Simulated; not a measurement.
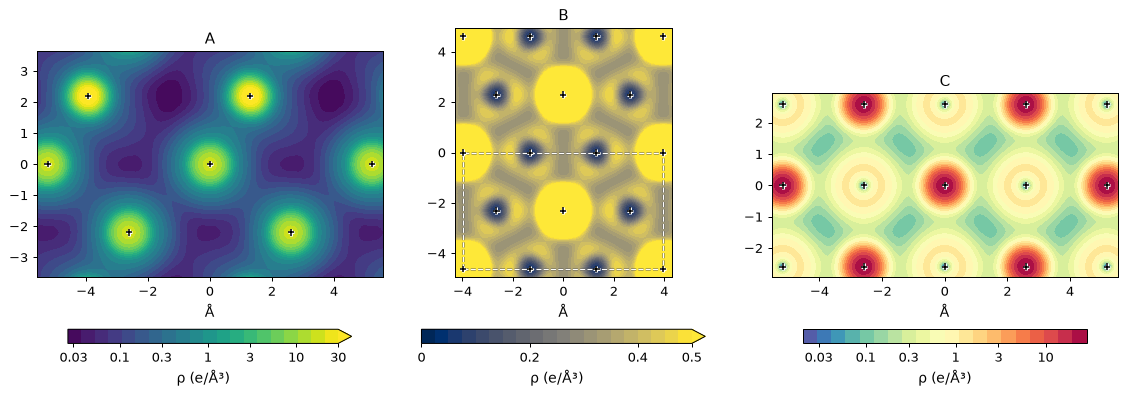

The valence pseudo-density of 3 systems, each on a plane through atoms (crosses mark nuclei in the plane).

The calculation used an electronic-structure code, Kohn-Sham DFT of a periodic cell, PBE, built-in PAW.

System 1: Si2W, the (11̄0) plane of the conventional cell. Space group I4/mmm; computed pressure about −5 GPa in this cell.

System 2: MnS, the (010) plane of the conventional cell. Space group Fm-3m; spin-polarised.

```xyz
8
Lattice="5.1740 0.0000 0.0000 0.0000 5.1740 0.0000 0.0000 0.0000 5.1740" Properties=species:S:1:pos:R:3 pbc="T T T"
Mn    0.0000    0.0000    0.0000
Mn    2.5870    2.5870    0.0000
Mn    2.5870    0.0000    2.5870
Mn    0.0000    2.5870    2.5870
S     2.5870    0.0000    0.0000
S     0.0000    2.5870    0.0000
S     0.0000    0.0000    2.5870
S     2.5870    2.5870    2.5870
```

System 3: NiTe2, the (110) plane of the conventional cell. Space group P-3m1; computed pressure about 5 GPa in this cell; the program warned that a starting moment wasn't kept; spin-polarised, but the moments vanished.

Question: Match each panel to its system.

Answer: Panel A is system 3, NiTe2: the plane holds Te and Ni. Ni–Te (2.56 Å): ρ is about 0.46 e/Å³ halfway. Panel B is system 1, Si2W: the plane holds W and Si. Si–W (2.65 Å): ρ is about 0.4 e/Å³ halfway. Panel C is system 2, MnS: the plane holds Mn and S. Mn–S (2.59 Å): ρ is about 0.32 e/Å³ halfway.

Cost: 3 timed runs behind this (PBE single point; inputs of 2 to 3 atoms) took 4.3 to 12 s of wall time each, on one thread of Intel Xeon at 2.3 GHz. Launch command: `dft run input.yaml --threads 1 --pin off --max-ram 3584MiB --backend cpu --events-out ev --progress --plain --runs-dir out`. The hosts were shared, so the times are rough. The program was a development build.
